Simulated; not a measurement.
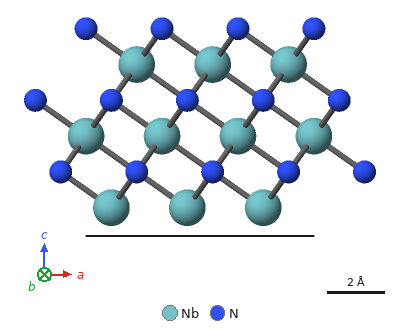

A slab of composition NbN (cut from the Fm-3m phase), before the constrained relaxation. A ball-and-stick model of the 3 × 2 repeat of the cell, outlined in the plane, without the vacuum, seen along the b axis.

Case: clean slab, lower half held. The slab is the (1 1 1) face of NbN. 3 atoms are held fixed.

Level of theory: DFT PBEsol, scalar-relativistic, plane waves, PAW.

Input
```yaml
crystal:
  lattice:
    - [3.0974787981, 0.0, 0.0]
    - [-1.5487393991, 2.6824953268, 0.0]
    - [0.0, 0.0, 23.3227021204]
  atoms:
    - { symbol: Nb, position: [0.3333333333, 0.6666666667, 0.364451767] }
    - { symbol: "N", position: [0.6666666667, 0.3333333333, 0.4186710602] }
    - { symbol: Nb, position: [0.0, 0.0, 0.4728903534] }
    - { symbol: "N", position: [0.3333333333, 0.6666666667, 0.5271096466] }
    - { symbol: Nb, position: [0.6666666667, 0.3333333333, 0.5813289398] }
    - { symbol: "N", position: [0.0, 0.0, 0.635548233] }
basis:
  ecutwfc: 420
kpoints:
  mp_grid: { grid: [9, 9, 1] }
hamiltonian:
  xc: pbesol
scf:
  occupations: { method: gaussian, width: 0.1 }
output:
  forces: true
  eigenvalues: true
relax:
  adjacent_minimum: "off"
  f_tol: 0.03
  max_steps: 70
  constraints: [{ sites: [0, 1, 2] }]
efield:
  axis: 3
  dipole_correction: true
```

What does the optimiser find from here?

Answer. The energy falls by 0.910 eV per cell of the calculation in 4 geometry steps. Largest force component left free by the constraints: 5 eV/Å at the start, 0.013 eV/Å at the end. N6 moves most: 0.25 Å along the normal (−c). Largest moves by element: N 0.25 Å, Nb 0.11 Å. The cell stays as it was. Among the contacts that change: Nb5–N6 2.190 → 2.001 Å, Nb3–Nb5 3.097 → 3.190 Å, N4–Nb5 2.190 → 2.268 Å, Nb3–N4 2.190 → 2.180 Å. Bond angles that change, for instance: Nb5–N6–Nb5 90.0° → 101.4°, N6–Nb5–N6 90.0° → 101.4°, N4–Nb5–N6 180.0° → 168.7°. The run took about 40 core-seconds on a shared host.

The end point in the same view:

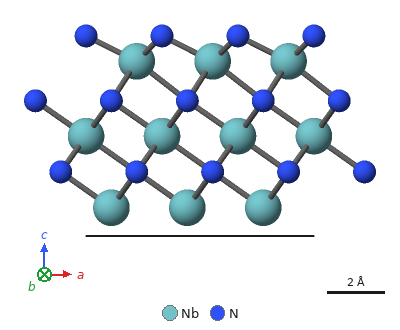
